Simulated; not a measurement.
System: rocksalt MgSe, space group Fm-3m (No. 225), 2 atoms in the primitive cell, relaxed with r2SCAN; cubic a = 5.473 Å. Run without spin-orbit coupling: PBE, built-in PAW set, 8×8×8 k mesh, 420 eV cutoff, Fermi-Dirac smearing of 0.02 eV. Run with it: PBE, built-in PAW set, 8×8×8 k mesh, 420 eV cutoff, fixed occupations. Neither carries moments.

Without spin-orbit coupling the direct gap is 2.53 eV at Γ.

What does spin-orbit coupling change near the gap?

The threefold valence top at Γ (six states with spin) splits into a fourfold level on top and a twofold one 0.42 eV below it, the split-off level. The vertical gap goes from 2.53 to 2.39 eV at Γ. A third of the splitting is 0.14 eV, which accounts for the change at Γ: the fourfold level rises by about that much. The smallest gap over all k points computed narrows from 1.80 eV (valence top at Γ, conduction bottom at X) to 1.67 eV.

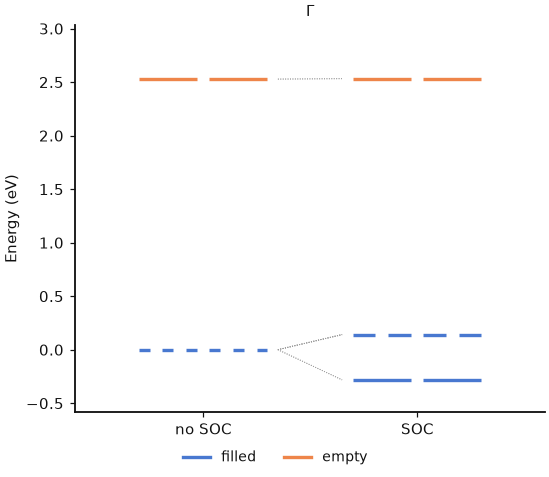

Levels at Γ, each bar one state with spin counted. Zero is the valence top without spin-orbit coupling, and the two sets are aligned on the mean of the six top valence states at Γ.

LDA, GGA and most meta-GGA functionals understate gaps.

Cost: of two timed runs behind this (inputs of 2 atoms), the shorter took 2.4 s of wall time and the longer 11 s, on 2 threads of Arm Neoverse N1. For example: PBE band structure, 2.4 s. Launch command: `dft run input.yaml --threads 2 --pin off --max-ram 2211MiB --backend cpu --events-out ev --progress --plain --runs-dir out`. The hosts were shared with other jobs. The program was a development build.
